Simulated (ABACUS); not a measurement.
**Energy of ZnS along an even scaling of the cell**

System: ZnS (P6₃mc, 4 atoms in the cell).
Method: Kohn-Sham DFT of a periodic cell, PBEsol, PseudoDojo NC SR 0.4.1 PBEsol standard, no spin polarisation (ABACUS 3.10.1).

The 7 runs differ only in the geometry, by an even scaling of the cell at fixed fractional positions. The structure derives from an entry of the Crystallography Open Database.

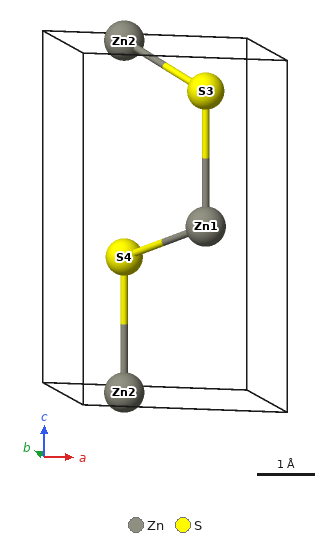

Figure 1. The structure of run 4 (ball-and-stick view of the cell of the calculation, seen slightly off an axis; atoms are numbered from 1 in the order of the input). An atom can appear more than once, as a periodic image.

**Input file of run 4**
```
INPUT_PARAMETERS
suffix              ZnS
calculation         scf
basis_type          pw
pseudo_dir          ./
symmetry            1
dft_functional      pbesol
ecutwfc             84
pseudo_rcut         7
nspin               1
nbands              32
ks_solver           dav
smearing_method     fd
smearing_sigma      0.00367493
scf_thr             1e-08
scf_nmax            100
mixing_type         broyden
mixing_beta         0.7
cal_force           1
cal_stress          1
kpar                4
```

**File STRU of run 4**
```
ATOMIC_SPECIES
Zn 65.3800 Zn.upf
S 32.0600 S.upf

LATTICE_CONSTANT
1.8897261246

LATTICE_VECTORS
3.8110000000 0.0000000000 0.0000000000
-1.9055000000 3.3004228138 0.0000000000
0.0000000000 0.0000000000 6.2340000000

ATOMIC_POSITIONS
Direct

Zn
0.0
2
0.6666666667 0.3333333333 0.5000000000 1 1 1
0.3333333333 0.6666666667 0.0000000000 1 1 1

S
0.0
2
0.6666666667 0.3333333333 0.8850000000 1 1 1
0.3333333333 0.6666666667 0.3850000000 1 1 1
```

**File KPT of run 4**
```
K_POINTS
0
Gamma
8 8 5 0 0 0
```

Command:
```bash
OMP_NUM_THREADS=1 mpirun -np 4 abacus > log
```

Run 3 differs from it as follows:
```diff
-3.8110000000 0.0000000000 0.0000000000
--1.9055000000 3.3004228138 0.0000000000
-0.0000000000 0.0000000000 6.2340000000
+3.7854220481 0.0000000000 0.0000000000
+-1.8927110241 3.2782716577 0.0000000000
+0.0000000000 0.0000000000 6.1921598132
```

**Results, with one run withheld**

| run | volume per atom (Å³) | free energy per atom, from the lowest run given (meV) | pressure (GPa) | gap on the mesh (eV) |
| --- | --- | --- | --- | --- |
| 1 | 18.427 | 7.97 | 3.81 | 2.40 |
| 2 | 18.819 | 1.05 | 1.90 | 2.30 |
| 3 | 19.211 | ? | ? | ? |
| 4 | 19.603 | 0.00 | −1.35 | 2.11 |
| 5 | 19.995 | 4.99 | −2.72 | 2.02 |
| 6 | 20.387 | 13.15 | −3.93 | 1.93 |
| 7 | 20.779 | 24.14 | −5.02 | 1.85 |

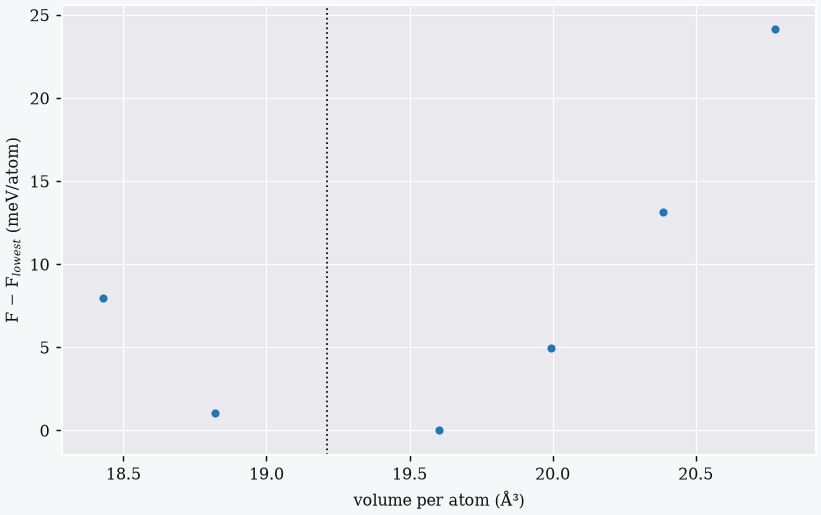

Figure 2. Free energy per atom of the runs given; the dotted line marks run 3.

Fit the runs given and predict run 3.

A cubic polynomial in V^(−2/3) (the Birch–Murnaghan form), fitted to the 6 runs given, misses them by under 0.01 meV per atom. With x = V^(−2/3) − 0.13738 Å⁻², it reads F = 0.31525 − 1973.6 x + 5.4141e+05 x² + 9.0464e+05 x³ (meV per atom). At run 3 it gives −1.45 meV per atom, and the run itself gives −1.45. The slope of the fit gives a pressure −dF/dV of 0.18 GPa there, and the run prints 0.19 GPa. The fit has its minimum at 19.256 Å³ per atom, where V d²F/dV² gives 78.3 GPa. Cell shape and fractional positions are held, so this is the stiffness under even scaling; the relaxed bulk modulus wasn't computed. The gap on the mesh goes, without turning, from 2.40 eV in run 1 to 1.85 eV in run 7; run 3 has 2.21 eV. These are gaps of this functional on this mesh, which can miss the band edges; they aren't the measured gap.

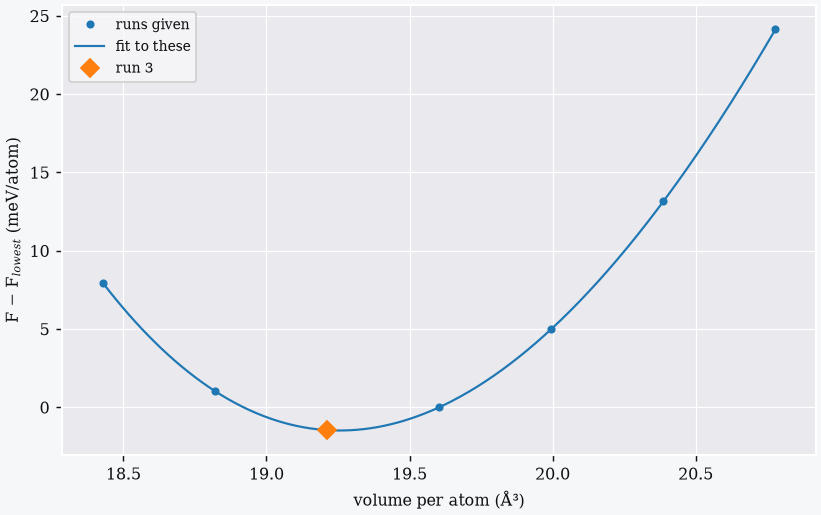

Figure 3. The fit and the withheld run.

**Some lines of the output (run 3)**
```
[...]
                          Volume (Bohr^3) = 518.559
                             Volume (A^3) = 76.8424
 E_Fermi        0.6138473740         8.3518219890
 E_Fermi        0.6405719617         8.7154286581
 E_Fermi        0.6435919061         8.7565171094
 E_Fermi        0.6434246028         8.7542408312
 E_Fermi        0.6444848006         8.7686655620
 E_Fermi        0.6448049685         8.7730216704
 E_KS(sigma->0) -879.9726596778      -11972.6422558326
 E_Fermi        0.6448543809         8.7736939611
 final etot is -11972.642256 eV
 EFERMI = 8.7736939611 eV
 TOTAL-PRESSURE: 1.859398 KBAR
 !FINAL_ETOT_IS -11972.6422558326394210 eV
```

Cost: 7 timed runs behind this (PBEsol equation of state; inputs of 4 atoms) needed 21 to 25 s of wall time each (median 22 s), on 4 MPI ranks of Intel Xeon 6975P-C (Granite Rapids). The hosts were shared, so the times are rough.
